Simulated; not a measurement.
```
Ti O
1.0
     4.80401    0.00000   -0.00166
     0.00000    4.86612    0.00000
    -0.86304    0.00000    4.96626
Ti O
4 8
Cartesian
  0.7140 2.1679 3.5481
  2.7954 4.6010 3.8996
  3.2269 2.6982 1.4165
  1.1456 0.2652 1.0650
  1.3127 3.6108 4.7836
  2.1968 1.1777 2.6642
  2.6283 1.2553 0.1810
  1.7442 3.6884 2.3004
  0.0011 1.5684 1.7492
  4.3714 4.0015 0.7323
  3.9399 3.2977 3.2154
  -0.4305 0.8647 4.2323
```

Space group P2₁/c; a cell that goes back to a database of computed crystals (as listed there, or changed since), not necessarily the ambient phase; computed without spin polarisation.

Computed with DFT r2SCAN, scalar-relativistic, plane waves, PAW.

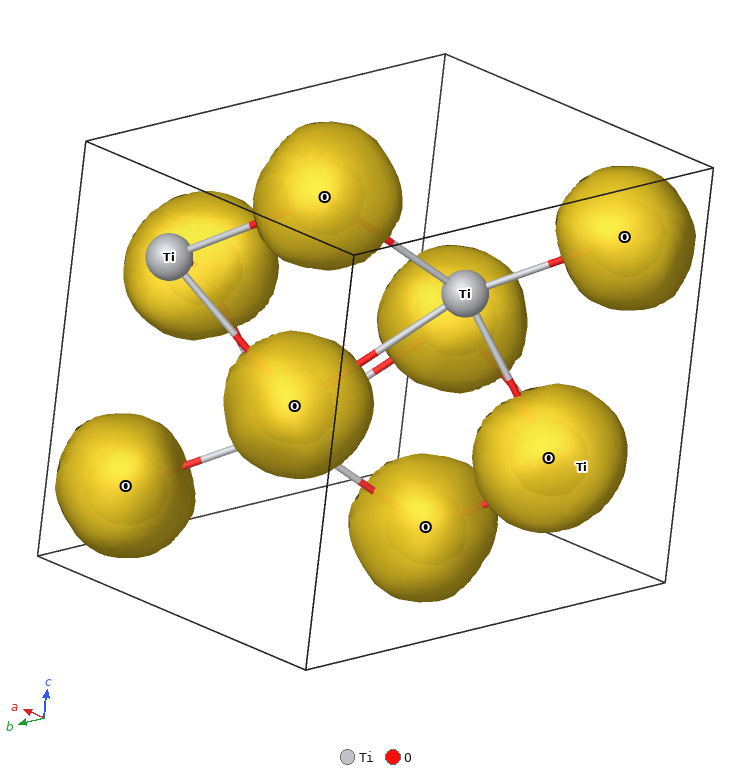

TiO₂. Isosurface of the electron localisation function at 0.75 (yellow), seen at an oblique angle. Core shells and regions of very low density are left out. Sticks mark near contacts.

In a PAW calculation such maps are meaningful between the atoms, not at the nuclei.

Describe the localisation domains.

The ELF exceeds this value in eight regions wrapped around O (the valence shell of each), counted in one cell of 12 atoms. Any copies at cell faces, edges or corners count once.

Values along some short contacts:
Ti–O (1.86 Å): the ELF peaks at about 0.80 in the valence shell of O, 0.6 Å from its nucleus, and is about 0.25 at the midpoint: no shared electron pair shows on this line. Ti–O (1.97 Å): the ELF peaks at about 0.85 in the valence shell of O, 0.6 Å from its nucleus, and is about 0.20 at the midpoint; no localised pair shows between them.

The r2SCAN single point behind this (12 atoms in its input) took 4.7 min (wall time) on 2 threads of AMD EPYC (Zen 3), with a peak memory of 1.6 GiB. Launch command: `dft run input.yaml --threads 2 --pin off --max-ram 5120MiB --backend cpu --events-out ev --progress --plain --runs-dir out`. The host was shared with other jobs. The program was a development build.
